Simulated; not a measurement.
System: TiRh₃ (space group Pm-3m).

Calculation: plane-wave DFT, no spin polarisation; energies at scaled volumes of the given cell, shape and fractions fixed, counted from the fit's minimum, third-order Birch-Murnaghan fit. All runs: no spin polarisation.

```
       setting        value
        k mesh        7×7×7
   occupations  Fermi–Dirac
smearing width      0.05 eV
    potentials   built-in PAW
```

Settings that differ: r2SCAN: density cutoff 2000 eV, wave cutoff 500 eV; LDA: density cutoff 1680 eV, wave cutoff 420 eV.

What does the calculation give for the pressure against volume, with one curve for each functional? The cases: r2SCAN; LDA.

The fitted equilibrium volumes, smallest first, are LDA 13.406, r2SCAN 13.947 Å³/atom. The fitted bulk moduli, smallest first, are r2SCAN 251.5, LDA 278.4 GPa. For r2SCAN, the pressure falls from 17.77 GPa at volume 13.12 Å³/atom to −12.89 GPa at 14.80 Å³/atom, and changes sign near 13.95 Å³/atom. For LDA, the pressure falls from 6.31 GPa at volume 13.12 Å³/atom to −21.65 GPa at 14.80 Å³/atom, and changes sign near 13.41 Å³/atom.

r2SCAN:
| volume (Å³/atom) | pressure (GPa) |
| --- | --- |
| 13.12 | 17.77 |
| 13.40 | 11.08 |
| 13.68 | 5.12 |
| 13.96 | −0.20 |
| 14.24 | −4.93 |
| 14.52 | −9.14 |
| 14.80 | −12.89 |

LDA:
| volume (Å³/atom) | pressure (GPa) |
| --- | --- |
| 13.12 | 6.31 |
| 13.40 | 0.14 |
| 13.68 | −5.33 |
| 13.96 | −10.19 |
| 14.24 | −14.49 |
| 14.52 | −18.29 |
| 14.80 | −21.65 |

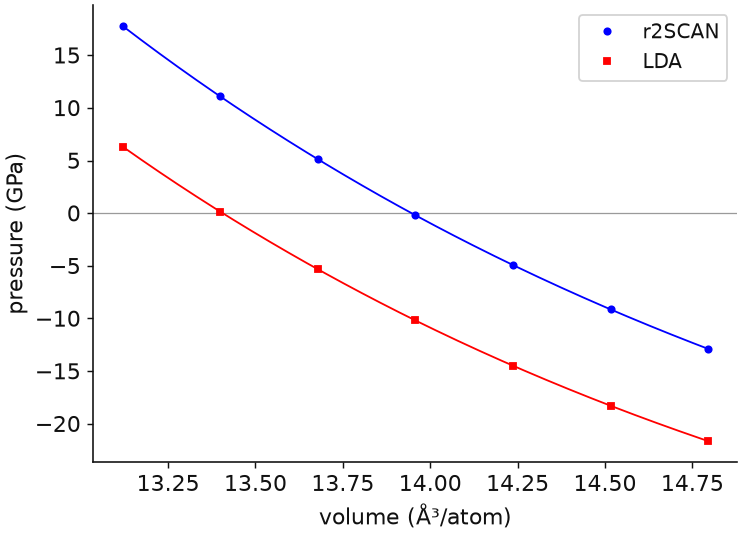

Wall times with 4 atoms in the input: LDA single point (7 runs), 0.62 to 0.84 s each; r2SCAN single point (7 runs), 1.5 to 2 s each; LDA equation of state, 4.9 s; r2SCAN equation of state, 12 s. They ran on 2 threads of Intel Xeon 6975P-C (Granite Rapids). Each time covers all that its run computed. The hosts were shared, so the times are rough. The program was a development build.
